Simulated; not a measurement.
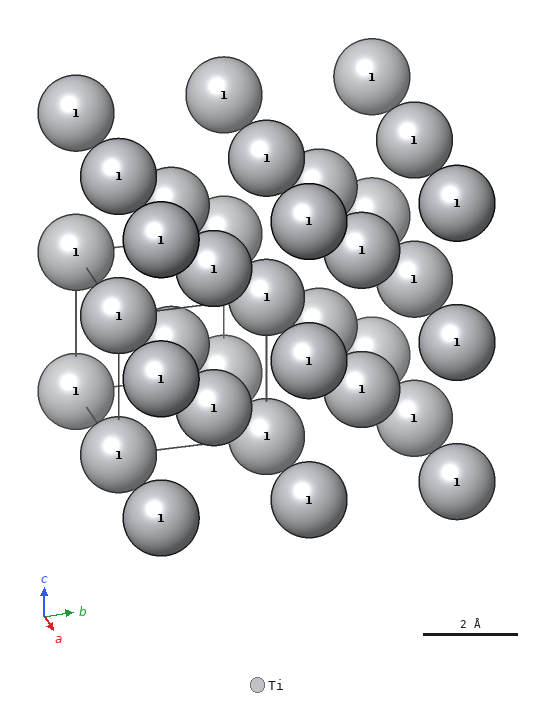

Fig. 1: The structure (spheres-only view of the cell 2 times as large as that of the calculation, set on its symmetry axes, repeated 2 × 2 × 2, seen at an oblique angle; atoms are numbered from 1 in the order of the input).

**Band-structure calculation of Ti**

System: Ti (Im-3m, 1 atom in the cell).
Method: DFT with LDA, PAW plane waves, no spin polarisation.

The structure derives from an entry of the Crystallography Open Database. Figures and captions count atoms from 1; the log counts them from 0 in places.

### Input file
```yaml
crystal:
  lattice:
    - [-1.651458, 1.651458, 1.651458]
    - [1.651458, -1.651458, 1.651458]
    - [1.651458, 1.651458, -1.651458]
  atoms:
    - { symbol: Ti, position: [0.0, 0.0, 0.0] }
  symmetry: { tolerance: 0.0003 }
kpoints:
  mp_grid: { grid: [14, 14, 14], shift: [0, 0, 0] }
  band_path:
    path:
      - [0.0, 0.0, 0.0]
      - [0.5, -0.5, 0.5]
      - [0.0, 0.0, 0.5]
      - [0.0, 0.0, 0.0]
      - [0.25, 0.25, 0.25]
      - [0.5, -0.5, 0.5]
      - [0.25, 0.25, 0.25]
      - [0.0, 0.0, 0.5]
    npoints: 8
magnetization:
  spin_polarized: false
scf:
  occupations: { method: fermi_dirac }
  lower_state_search: "off"
  max_iter: 200
hamiltonian:
  pseudopotentials: { kind: paw }
  xc: lda
basis:
  ecutwfc: 420
  fft_grid_basis: typed
output:
  forces: true
  stress: true
  eigenvalues: true
  bader: true
  populations: true
  elf: true
  write_potential: true
  volumetric_format: npy
  dos:
    e_range: [-12, 8]
    de: 0.05
    projected: { site_lists: { Ti: [Ti] } }
checkpoint:
  read: saved_state
```

Launch command:
```bash
dft run input.yaml --threads 1 --pin off --max-ram 2560MiB --backend cpu --events-out ev --progress --plain --runs-dir out
```

### The program's output
```
Engine: dft, x86_64-unknown-linux-gnu
Pseudopotentials: kind: paw
Pseudopotential: Ti, paw, valence charge 12, recommended cutoff 420 eV (normal), Ti.paw
Functional definition: SPW92
  exchange = slater_x
  correlation = pw_c
Crystal: 1 atoms, lattice volume = 18.016 Å³
Basis set: ecut = 420 eV, 369 PW (Γ)
Bands: 10, of which v1, the nominal top of the filled ones, is band 6 counted from 1 (5 counted from 0)
Symmetry: 48 space group operations
Space group: Im-3m (ITA 229), of the structure as read, at distance tolerance 7.9e-4 Å
k-points: 104 of 2744
Non-local potential: Ti, projectors of the file, l = 0: 3, l = 1: 2, l = 2: 3, l = 3: 1
PAW form: soft (Blöchl's): semilocal exchange-correlation on the pseudo side does not see the compensation charge
PAW frozen core: Ti, regenerated for the run's functional, and the local potential with it (the file was generated under x = pbe(κ = 0.804, μ = 0.2195149727645171), c = pbe(β = 0.06672455060314922))
PAW one-centre angular grid: Ti, 590 points (default); XC on 64 Gauss nodes
Initial density: read from a saved state, or passed on in memory by an earlier SCF of this step, an earlier step, the calling program or the single point that the run made first
Initial wavefunctions: pseudopotential atomic-orbital guess
Functional: x = slater, c = lda
iter 1 solved again at ethr=1.97e-7 eV; its pass at ethr=3.10e-3 eV (dr2=2.36e-5 eV) is discarded
SCF iter   1: F=—  HF=-2450.159490 eV  |F-HF|=—  |Δ(HF+E_count)|=         —  Δρ=6.66e-4  dr2=2.89e-5  ethr=1.97e-7  ⟨swp⟩=2.0  Hψ=7909  notcnv=0
preconditioner: auto → none  [metal: Δε(μ)=0.006 eV  Ē_g=3.952 eV  σ=0.100 eV  W_gap=0.01  n_scr=0 (ndim 8)  ℏωp=17.5 eV  f_vac=0.000  D(μ)=2.48/eV (n_scr^D=42)]
SCF iter   2: F=—  HF=-2450.159493 eV  |F-HF|=—  |Δ(HF+E_count)|=   3.43e-6  Δρ=3.25e-4  dr2=3.80e-6  ethr=1.97e-7  ⟨swp⟩=2.2  Hψ=1442  notcnv=0
SCF iter   3: F=—  HF=-2450.159495 eV  |F-HF|=—  |Δ(HF+E_count)|=   1.40e-6  Δρ=1.49e-4  dr2=1.07e-6  ethr=3.16e-8  ⟨swp⟩=2.4  Hψ=1665  notcnv=0
SCF iter   4: F=-2450.159495 eV  HF=-2450.159495 eV  |F-HF|=2.40e-9  |Δ(HF+E_count)|=   4.73e-7  Δρ=1.00e-5  dr2=2.62e-9  ethr=8.33e-10  ⟨swp⟩=5.2  Hψ=5167  notcnv=0
SCF 1 converged in 4 iterations: F = -2450.159495 eV  dr2 = 2.62e-9
  greatest PAW one-centre occupation: 0.999 electrons in one spin orbital (limit 2), on the Ti atom at site 0 (counted from 0), in its partial waves of l = 0
NSCF: frozen V_eff on 57 k-points
SCF converged after 4 iterations
Free energy (F): -2450.159495 eV
Harris-Foulkes:  -2450.159495 eV  (|F-HF|=2.40e-9)
Internal energy: -2450.078467 eV  (E = F + TS)
E sigma→0 (E₀):  -2450.118981 eV
Entropy (-TS):   -0.081028 eV (-81.028 meV/atom)
Fermi energy:    12.255775 eV
--- Per-component energies (eV) ---
  E_band       = -164.745272
  E_kinetic    = 271.425864
  E_local      = -837.589841  (includes V_loc(G=0)·N_el)
  E_nonlocal   = 12.363733
  E_hartree    = 340.788092
  E_xc         = -96.049961
  E_vxc        = -120.840668  (∫ρ·V_xc dr)
  E_paw        = -998.999000  (= ΣΔE_a)
  E_vpaw       = -171.680041  (= ΣTr[D̂ρ^β])
  E_aug_tail   = 0.000110  (compensation charges beyond the density's cutoff)
  E_ewald      = -1142.343416
  E_core_change = 0.325950  (= ΣΔE_core)
  E_smearing   = -0.081028  (= −TS)
  E_closure    = 0.000000  (closes the sum)
  Σ components = -2450.159495   (vs F -2450.159495, Δ=0.00e0)
--- Forces (eV/Å), atoms counted from 1 ---
  atom   1  Ti    -0.00000000     0.00000000     0.00000000
  max |Σ_I F_I| component: 2.88e-32 eV/Å
--- Stress (GPa, compression-positive) ---
      -11.942747       0.000000      -0.000000
        0.000000     -11.942747      -0.000000
       -0.000000      -0.000000     -11.942747
  P = ⅓ Tr σ = -11.9427 GPa (-119.427 kbar)
--- Band table (eV; the first three rows and the last of 104) ---
  k-point 0: bands = ["-43.7276", "-19.9292", "-19.9292", "-19.9292", "6.4638", "13.1783", "13.1783", "13.1783", "14.8780", "14.8780"]
  k-point 1: bands = ["-43.7217", "-19.9610", "-19.9391", "-19.9294", "6.6327", "13.1033", "13.1577", "13.3002", "14.7923", "14.8827"]
  k-point 2: bands = ["-43.7053", "-20.0494", "-19.9667", "-19.9298", "7.1203", "12.8999", "13.0547", "13.6545", "14.6310", "14.9013"]
  k-point 103: bands = ["-43.5238", "-20.3562", "-20.3562", "-20.3562", "10.2729", "10.2729", "16.0015", "16.0015", "16.0015", "20.3460"]
--- Löwdin populations: 1 site ---
  site symbol       q [e]
     0     Ti     11.8739
  spilling = 0.010512 (of n_electrons = 12.000000)
--- Bader charges: 1 site ---
  site symbol  charge [e]  shift [e]
     0     Ti      0.0000     0.0000
  estimated error of the sums over rays = 3.4e-7 e
```

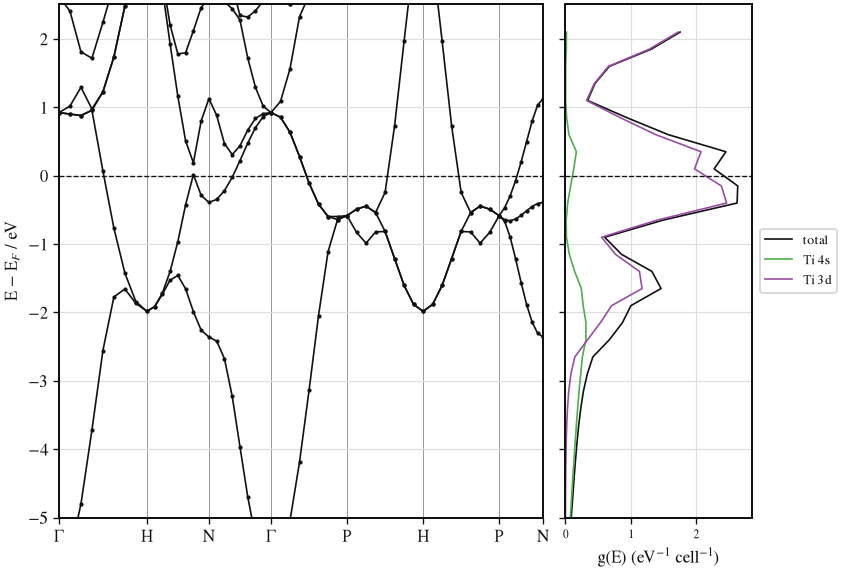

Fig. 2: Band structure along Γ–H–N–Γ–P–H–P–N and density of states (projected on Löwdin-orthogonalised atomic shells), with energies from the Fermi level. Bands cross the Fermi level: a metal at this level of theory.

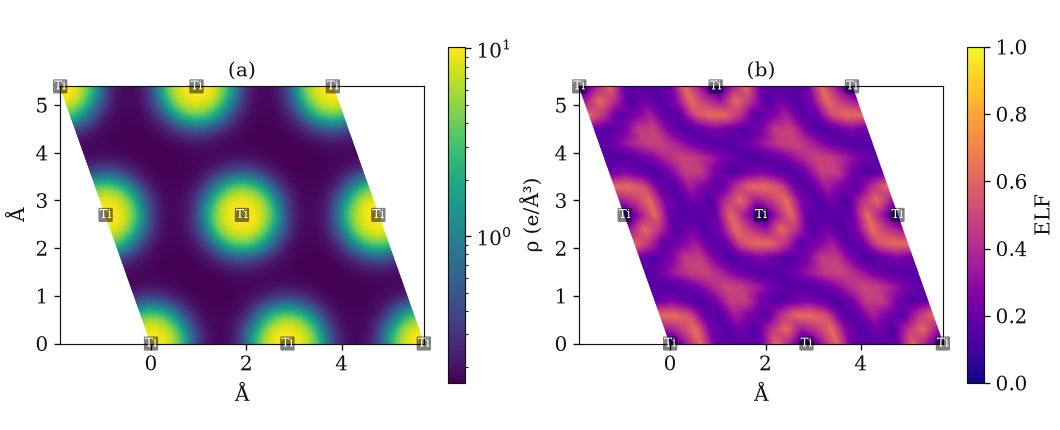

Fig. 3: (a) valence pseudo-density; (b) electron localisation function on the plane of lattice vectors 2 and 3 of the input at fractional height 0.000 along vector 1, 2 × 2 cells, interpolated from points about 0.3 Å apart. The plane passes within 0.2 Å of Ti sites. The density in this plane falls to 0.17 e/Å³ at its lowest. The fields are smooth PAW fields, not the true ones close to the nuclei.

### Summary

```tsv
quantity	value
outcome	converged
space group (tolerance 0.01 Å)	Im-3m (229)
electrons treated	12
free energy	−2450.1595 eV
Fermi energy	12.256 eV
pressure	−11.94 GPa
electronic character	metal
largest force (length of the vector)	under 0.001 eV/Å
hardware	1 thread of an x86-64 CPU, shared host
wall time	4.8 s
peak memory	0.35 GiB
```

The cell is under a tension of 11.9 GPa at this level, so it is not at its volume of zero pressure.
